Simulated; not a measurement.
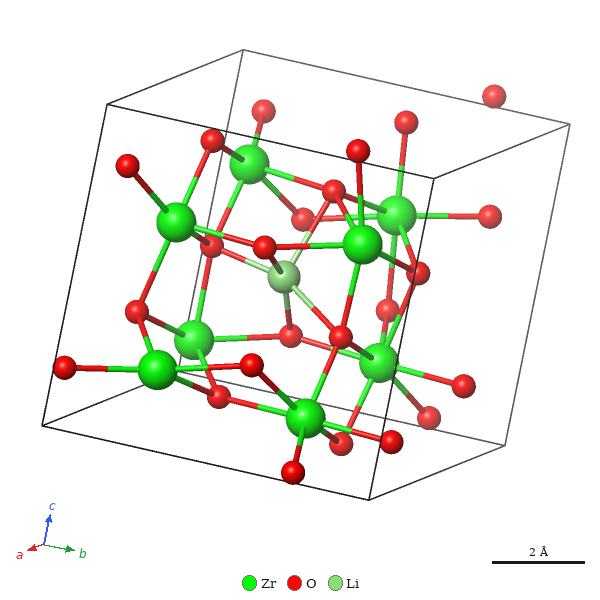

This ball-and-stick model is shown slightly off an axis. The outline marks the supercell. The host is ZrO$_{2}$, in a cell of 24 sites, and the cell is neutral.

Spot the defect.

An interstitial lithium atom. It is bonded to five O at about 1.8 to 2.2 Å. Some metal-metal contacts may not be counted.

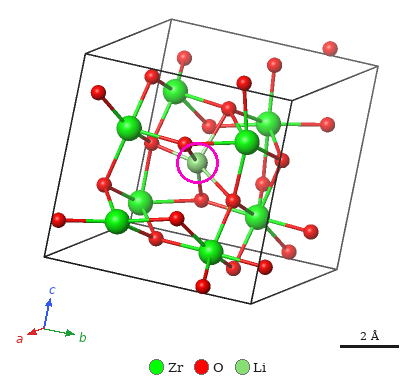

The same cell with a ring at the defect's site.

The atoms were relaxed in the host's cell with DFT PBE, scalar-relativistic, plane waves, PAW.

Time and hardware: a run of the PBE relaxation behind this took 4 min (wall time) on 8 threads of Arm Neoverse V2. Shared machine; development build.
